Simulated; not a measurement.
**Run report: Zn$_{8}$WO$_{8}$, geometry relaxation (part 3 of 3)**

The same run, continued: Zn$_{8}$WO$_{8}$ (slab, 17 atoms in the cell); DFT PBE, scalar-relativistic, plane waves, PAW, PAW set soft_1, no spin polarisation; cutoff 420 eV, 3×3×1 k-mesh, Gaussian smearing of 0.05 eV. The structure derives from an entry of the Crystallography Open Database. The input holds or restrains some coordinates. It belongs to a series of runs on one base structure; here: end point A relaxed.

Geometry of the input (Å; fractional positions):
```
6.4988  0.0000  0.0000
-3.2494  5.6281  0.0000
0.0000  0.0000  16.5903
Zn 0.1667  0.3333  0.0603
Zn 0.3333  0.1667  0.2171
O  0.1667  0.3333  0.1801
O  0.3333  0.1667  0.3370
Zn 0.1667  0.8333  0.0603
Zn 0.3333  0.6667  0.2171
O  0.1667  0.8333  0.1801
O  0.3333  0.6667  0.3370
Zn 0.6667  0.3333  0.0603
Zn 0.8333  0.1667  0.2171
O  0.6667  0.3333  0.1801
O  0.8333  0.1667  0.3370
Zn 0.6667  0.8333  0.0603
Zn 0.8333  0.6667  0.2171
O  0.6667  0.8333  0.1801
O  0.8333  0.6667  0.3370
W  0.5900  0.1737  0.4394
```

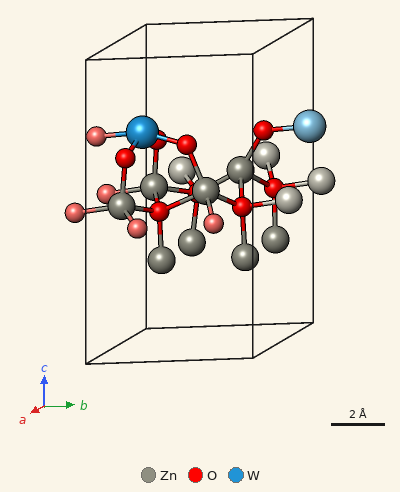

Fig. 1: The geometry at step 15 of the log (ball-and-stick view of the cell of the calculation, with the vacuum cut short, seen slightly off an axis; neighbours outside the cell are drawn fainter).

## Trajectory as extended XYZ, continued
```
17
Lattice="6.4988 0.0000 0.0000 -3.2494 5.6281 0.0000 0.0000 0.0000 16.5903" Properties=species:S:1:pos:R:3:forces:R:3 step=10 energy=-41470.07659
Zn    0.0000    1.8760    1.0000    0.0009   0.0849   0.0212
Zn    1.5752    0.9079    3.5462   -0.0693  -0.1135  -0.0570
O     0.0007    1.9472    3.0145   -0.0011   0.2465  -0.0458
O     1.7052    0.8817    5.5210   -0.2516  -0.0087  -0.0486
Zn   -1.6247    4.6901    1.0000    0.0549  -0.0896   0.0966
Zn    0.0002    3.8146    3.9211    0.0001  -0.1069   0.3010
O    -1.6688    4.6466    2.9960   -0.0601  -0.1271   0.0349
O     0.0026    4.2517    5.7073    0.0010   0.2814   0.0386
Zn    3.2494    1.8760    1.0000   -0.0003   0.0777  -0.0669
Zn    4.9240    0.9079    3.5438    0.0709  -0.1138  -0.0544
O     3.2495    1.8528    2.9965    0.0006   0.0334   0.0798
O     4.8007    0.8822    5.5194    0.2359  -0.0042  -0.0422
Zn    1.6247    4.6901    1.0000   -0.0546  -0.0898   0.0954
Zn    3.2497    3.7165    3.8001   -0.0006   0.0904  -0.0818
O     1.6694    4.6462    2.9957    0.0612  -0.1263   0.0328
O     3.2519    3.1365    5.7723    0.0018  -0.5759   0.2204
W     3.2530    1.4028    6.1886    0.0103   0.5418  -0.5261
17
Lattice="6.4988 0.0000 0.0000 -3.2494 5.6281 0.0000 0.0000 0.0000 16.5903" Properties=species:S:1:pos:R:3:forces:R:3 step=11 energy=-41470.25340
Zn    0.0000    1.8760    1.0000    0.0007   0.1119  -0.0146
Zn    1.5545    0.8934    3.5044   -0.0404  -0.0867  -0.0480
O     0.0005    1.9897    3.0047   -0.0011   0.1460   0.0088
O     1.6650    0.8967    5.4634   -0.3257   0.2070  -0.0841
Zn   -1.6247    4.6901    1.0000    0.0736  -0.1076   0.1026
Zn    0.0002    3.8177    3.9920    0.0002  -0.0641   0.1536
O    -1.6672    4.6194    2.9954    0.0241  -0.0037   0.0042
O     0.0030    4.3943    5.7406   -0.0003   0.6267   0.0596
Zn    3.2494    1.8760    1.0000   -0.0002   0.0780  -0.0421
Zn    4.9446    0.8932    3.5030    0.0424  -0.0861  -0.0472
O     3.2496    1.8443    2.9950    0.0003  -0.0411  -0.0192
O     4.8395    0.8967    5.4626    0.3238   0.2080  -0.0839
Zn    1.6247    4.6901    1.0000   -0.0733  -0.1076   0.1008
Zn    3.2497    3.7159    3.7801    0.0002  -0.0210   0.0528
O     1.6679    4.6191    2.9950   -0.0238  -0.0038   0.0037
O     3.2522    3.1032    5.7578    0.0000  -0.1076  -0.0567
W     3.2524    1.3643    6.0988   -0.0004  -0.7480  -0.0887
17
Lattice="6.4988 0.0000 0.0000 -3.2494 5.6281 0.0000 0.0000 0.0000 16.5903" Properties=species:S:1:pos:R:3:forces:R:3 step=12 energy=-41470.68009
Zn    0.0000    1.8760    1.0000    0.0007   0.1219  -0.0202
Zn    1.5361    0.8850    3.4597   -0.0510  -0.0443  -0.0223
O     0.0003    2.0299    2.9984   -0.0004   0.1236   0.0105
O     1.6189    0.9236    5.4008   -0.4775   0.4097  -0.1749
Zn   -1.6247    4.6901    1.0000    0.0898  -0.1301   0.1075
Zn    0.0002    3.8360    4.0492    0.0005  -0.0562   0.0154
O    -1.6645    4.6028    2.9928    0.0407   0.0262   0.0076
O     0.0031    4.5892    5.7504   -0.0034   1.3848   0.0744
Zn    3.2494    1.8760    1.0000    0.0000   0.1078  -0.0710
Zn    4.9630    0.8848    3.4590    0.0528  -0.0432  -0.0203
O     3.2497    1.8316    2.9830   -0.0002  -0.0760  -0.0939
O     4.8847    0.9231    5.4008    0.4768   0.4124  -0.1771
Zn    1.6247    4.6901    1.0000   -0.0896  -0.1299   0.1059
Zn    3.2497    3.7045    3.7728    0.0006  -0.0963   0.2690
O     1.6654    4.6026    2.9924   -0.0411   0.0248   0.0077
O     3.2522    3.0361    5.7386   -0.0014  -0.2205  -0.2621
W     3.2518    1.2668    6.0259    0.0028  -1.8147   0.2384
17
Lattice="6.4988 0.0000 0.0000 -3.2494 5.6281 0.0000 0.0000 0.0000 16.5903" Properties=species:S:1:pos:R:3:forces:R:3 step=13 energy=-41471.38288
Zn    0.0000    1.8760    1.0000    0.0005   0.1294   0.0292
Zn    1.5163    0.8839    3.4219   -0.0311   0.0197   0.0645
O     0.0001    2.0716    2.9916    0.0003   0.1233  -0.1410
O     1.5686    0.9810    5.3448   -0.2801   0.4356  -0.3633
Zn   -1.6247    4.6901    1.0000    0.0883  -0.1523   0.1931
Zn    0.0001    3.8608    4.0917    0.0006  -0.1623  -0.2607
O    -1.6659    4.5912    2.9957    0.0474   0.0527  -0.0002
O     0.0027    4.7837    5.7394   -0.0061   0.9551   0.1977
Zn    3.2494    1.8760    1.0000    0.0001   0.1376  -0.0623
Zn    4.9829    0.8836    3.4219    0.0327   0.0207   0.0681
O     3.2499    1.8167    2.9650   -0.0002  -0.1161  -0.2741
O     4.9345    0.9803    5.3457    0.2843   0.4393  -0.3708
Zn    1.6247    4.6901    1.0000   -0.0879  -0.1516   0.1922
Zn    3.2498    3.6826    3.7925    0.0008  -0.1982   0.5440
O     1.6669    4.5912    2.9954   -0.0482   0.0510   0.0004
O     3.2521    2.9291    5.7110   -0.0022   0.2655  -0.3944
W     3.2515    1.1249    5.9803    0.0008  -1.8497   0.5796
17
Lattice="6.4988 0.0000 0.0000 -3.2494 5.6281 0.0000 0.0000 0.0000 16.5903" Properties=species:S:1:pos:R:3:forces:R:3 step=14 energy=-41470.77518 accepted=F
Zn    0.0000    1.8760    1.0000    0.0003   0.0645  -0.4167
Zn    1.4968    0.9076    3.3580    0.0819  -0.1057  -0.1387
O     0.0002    2.1273    2.9276    0.0013   0.0901   0.1110
O     1.5399    1.1181    5.2320    0.8000  -0.7505   0.7959
Zn   -1.6247    4.6901    1.0000    0.0611  -0.1733   0.2539
Zn    0.0001    3.8717    4.0427    0.0004  -0.3176  -0.9916
O    -1.6957    4.5874    3.0113    0.1223  -0.0197   0.2043
O     0.0010    4.9041    5.7013    0.0010  -7.3117  -1.1998
Zn    3.2494    1.8760    1.0000   -0.0001   0.2332  -0.3952
Zn    5.0025    0.9075    3.3583   -0.0809  -0.1074  -0.1425
O     3.2500    1.7978    2.9039   -0.0007  -0.0262  -0.1403
O     4.9632    1.1184    5.2322   -0.8067  -0.7565   0.8002
Zn    1.6247    4.6901    1.0000   -0.0605  -0.1728   0.2545
Zn    3.2498    3.6248    3.9262   -0.0001  -0.0691   0.2212
O     1.6967    4.5872    3.0113   -0.1237  -0.0200   0.2046
O     3.2512    2.8158    5.7039   -0.0009   0.8408   0.0143
W     3.2514    0.9339    5.9585    0.0052   8.6013   0.5660
17
Lattice="6.4988 0.0000 0.0000 -3.2494 5.6281 0.0000 0.0000 0.0000 16.5903" Properties=species:S:1:pos:R:3:forces:R:3 step=15 energy=-41471.53496
Zn    0.0000    1.8760    1.0000    0.0000   0.0651  -0.0686
Zn    1.5013    0.8992    3.4300    0.0326   0.0265  -0.3186
O     0.0001    2.1217    2.9684   -0.0012  -0.0660  -0.1344
O     1.5598    1.0363    5.3110   -0.1123   0.2236   0.3157
Zn   -1.6247    4.6901    1.0000    0.0779  -0.1542   0.2551
Zn    0.0007    3.8800    4.0142   -0.0016  -0.1185  -0.3429
O    -1.7183    4.6005    2.9965    0.2442   0.1194  -0.0906
O     0.0015    4.8298    5.6551   -0.0052   0.5815   0.3841
Zn    3.2494    1.8760    1.0000    0.0005   0.2315  -0.2901
Zn    4.9976    0.8989    3.4308   -0.0315   0.0267  -0.3313
O     3.2494    1.7811    2.9060    0.0029   0.0025   0.0466
O     4.9410    1.0354    5.3111    0.1178   0.2302   0.3221
Zn    1.6247    4.6901    1.0000   -0.0777  -0.1535   0.2548
Zn    3.2498    3.6914    3.8789    0.0010  -0.2264  -0.0485
O     1.7193    4.6000    2.9964   -0.2449   0.1226  -0.0908
O     3.2508    2.9123    5.6323    0.0011  -0.0459   0.3573
W     3.2504    1.0888    5.9755   -0.0035  -0.8650  -0.2200
17
Lattice="6.4988 0.0000 0.0000 -3.2494 5.6281 0.0000 0.0000 0.0000 16.5903" Properties=species:S:1:pos:R:3:forces:R:3 step=16 energy=-41471.60404
Zn    0.0000    1.8760    1.0000    0.0000   0.0601  -0.2349
Zn    1.5158    0.9135    3.4017   -0.0245  -0.0295  -0.0614
O     0.0000    2.1146    2.9503   -0.0001  -0.0619  -0.0638
O     1.5623    1.0864    5.3008   -0.0159   0.0178   0.0221
Zn   -1.6247    4.6901    1.0000    0.0510  -0.1496   0.2666
Zn    0.0001    3.8825    3.9647    0.0000   0.0730  -0.0025
O    -1.7116    4.6090    3.0091    0.0747   0.0098  -0.0054
O     0.0001    4.8437    5.6626   -0.0004   0.1150   0.0088
Zn    3.2494    1.8760    1.0000    0.0002   0.2304  -0.2742
Zn    4.9831    0.9135    3.4021    0.0248  -0.0295  -0.0633
O     3.2495    1.8178    2.9202    0.0003   0.0241  -0.0116
O     4.9366    1.0864    5.3010    0.0162   0.0185   0.0228
Zn    1.6247    4.6901    1.0000   -0.0510  -0.1494   0.2667
Zn    3.2495    3.6766    3.9435    0.0001  -0.0277  -0.0325
O     1.7118    4.6091    3.0091   -0.0751   0.0100  -0.0052
O     3.2494    2.9235    5.7317    0.0001  -0.0220   0.0879
W     3.2494    1.0683    5.9787   -0.0002  -0.0892   0.0778
17
Lattice="6.4988 0.0000 0.0000 -3.2494 5.6281 0.0000 0.0000 0.0000 16.5903" Properties=species:S:1:pos:R:3:forces:R:3 step=17 energy=-41471.60920
Zn    0.0000    1.8760    1.0000    0.0000   0.0643  -0.2829
Zn    1.5154    0.9137    3.3965    0.0202   0.0008   0.0085
O     0.0000    2.1096    2.9430    0.0000  -0.0031   0.0188
O     1.5663    1.1166    5.3002    0.0323   0.0001  -0.0342
Zn   -1.6247    4.6901    1.0000    0.0453  -0.1472   0.2580
Zn    0.0001    3.8963    3.9707   -0.0003   0.0210   0.0056
O    -1.7003    4.6090    3.0150   -0.0010   0.0119   0.0277
O     0.0000    4.8709    5.6735    0.0002  -0.0008  -0.0159
Zn    3.2494    1.8760    1.0000    0.0000   0.2216  -0.2534
Zn    4.9833    0.9138    3.3964   -0.0199   0.0009   0.0091
O     3.2494    1.8335    2.9241   -0.0002  -0.0112  -0.0156
O     4.9323    1.1167    5.3001   -0.0326  -0.0003  -0.0343
Zn    1.6247    4.6901    1.0000   -0.0453  -0.1473   0.2580
Zn    3.2494    3.6799    3.9501   -0.0001  -0.0431   0.0133
O     1.7003    4.6090    3.0150    0.0011   0.0118   0.0276
O     3.2493    2.9479    5.7632   -0.0002   0.0125   0.0037
W     3.2493    1.0905    5.9904    0.0005   0.0082   0.0060
17
Lattice="6.4988 0.0000 0.0000 -3.2494 5.6281 0.0000 0.0000 0.0000 16.5903" Properties=species:S:1:pos:R:3:forces:R:3 step=18 energy=-41471.60958
Zn    0.0000    1.8760    1.0000    0.0000   0.0658  -0.2914
Zn    1.5148    0.9078    3.3902    0.0146  -0.0245   0.0062
O     0.0000    2.1048    2.9421    0.0000   0.0133   0.0216
O     1.5695    1.1346    5.2908    0.0124  -0.0042  -0.0266
Zn   -1.6247    4.6901    1.0000    0.0448  -0.1547   0.2789
Zn   -0.0001    3.8883    3.9828    0.0002   0.0440  -0.0162
O    -1.6991    4.6019    3.0205    0.0098   0.0147   0.0022
O     0.0000    4.8842    5.6763    0.0002   0.0049  -0.0181
Zn    3.2494    1.8760    1.0000   -0.0001   0.2219  -0.2706
Zn    4.9840    0.9078    3.3902   -0.0145  -0.0246   0.0060
O     3.2494    1.8251    2.9225   -0.0003   0.0142  -0.0141
O     4.9294    1.1346    5.2906   -0.0128  -0.0045  -0.0259
Zn    1.6247    4.6901    1.0000   -0.0448  -0.1547   0.2789
Zn    3.2494    3.6721    3.9479    0.0000  -0.0028  -0.0104
O     1.6990    4.6019    3.0205   -0.0097   0.0147   0.0021
O     3.2494    2.9645    5.7671   -0.0001  -0.0113   0.0413
W     3.2495    1.1060    5.9848    0.0002  -0.0124   0.0361
17
Lattice="6.4988 0.0000 0.0000 -3.2494 5.6281 0.0000 0.0000 0.0000 16.5903" Properties=species:S:1:pos:R:3:forces:R:3 step=19 energy=-41471.61100
Zn    0.0000    1.8760    1.0000    0.0000   0.0752  -0.2784
Zn    1.5188    0.9138    3.3790   -0.0119   0.0267  -0.0273
O     0.0000    2.1151    2.9430    0.0000  -0.0228   0.0096
O     1.5797    1.1427    5.2774    0.0325  -0.0069   0.0316
Zn   -1.6247    4.6901    1.0000    0.0372  -0.1547   0.2754
Zn    0.0000    3.9072    3.9800    0.0000  -0.0202  -0.0280
O    -1.7004    4.6084    3.0247   -0.0061  -0.0049   0.0226
O     0.0000    4.8864    5.6843    0.0001   0.0290   0.0251
Zn    3.2494    1.8760    1.0000    0.0000   0.2312  -0.3002
Zn    4.9800    0.9138    3.3791    0.0119   0.0266  -0.0274
O     3.2494    1.8442    2.9205    0.0001  -0.0035   0.0113
O     4.9191    1.1427    5.2774   -0.0325  -0.0071   0.0316
Zn    1.6247    4.6901    1.0000   -0.0372  -0.1547   0.2754
Zn    3.2494    3.6788    3.9676   -0.0001  -0.0034  -0.0303
O     1.7004    4.6084    3.0247    0.0062  -0.0049   0.0227
O     3.2494    2.9702    5.7954   -0.0001  -0.0113   0.0099
W     3.2494    1.1084    5.9913    0.0000   0.0057  -0.0236
17
Lattice="6.4988 0.0000 0.0000 -3.2494 5.6281 0.0000 0.0000 0.0000 16.5903" Properties=species:S:1:pos:R:3:forces:R:3 step=20 energy=-41471.61147
Zn    0.0000    1.8760    1.0000    0.0000   0.0789  -0.2842
Zn    1.5192    0.9182    3.3759   -0.0036   0.0130  -0.0066
O     0.0000    2.1161    2.9437    0.0000  -0.0015   0.0069
O     1.5834    1.1473    5.2762    0.0084  -0.0012  -0.0027
Zn   -1.6247    4.6901    1.0000    0.0349  -0.1539   0.2847
Zn    0.0000    3.9119    3.9792   -0.0001  -0.0075  -0.0034
O    -1.7007    4.6115    3.0287    0.0020  -0.0060   0.0092
O     0.0000    4.8912    5.6896   -0.0002   0.0008   0.0158
Zn    3.2494    1.8760    1.0000    0.0000   0.2318  -0.3035
Zn    4.9796    0.9182    3.3759    0.0035   0.0130  -0.0065
O     3.2494    1.8502    2.9215    0.0001  -0.0122   0.0028
O     4.9153    1.1473    5.2763   -0.0082  -0.0008  -0.0030
Zn    1.6247    4.6901    1.0000   -0.0349  -0.1539   0.2847
Zn    3.2494    3.6792    3.9686    0.0000   0.0065   0.0002
O     1.7007    4.6115    3.0287   -0.0019  -0.0060   0.0092
O     3.2493    2.9748    5.8041    0.0002   0.0018  -0.0106
W     3.2494    1.1130    5.9948   -0.0001  -0.0029   0.0068
```

## Results in brief

| quantity | value |
| --- | --- |
| outcome | converged under the restraints of the input |
| electrons treated | 158 |
| free energy | −41471.6115 eV |
| Fermi energy | −0.038 eV |
| final volume | 606.81 Å³ |
| largest force (length of the vector) at the end, held atoms and coordinates included | 0.382 eV/Å |
| wall time | 3.4 min (CPU time 13 min) |
| peak memory | 1.4 GiB |

## Remarks

Spin–orbit coupling is left out, which matters for W.

Hardware: 4 threads of Arm Neoverse V1. The host was shared, and the program was a development build.
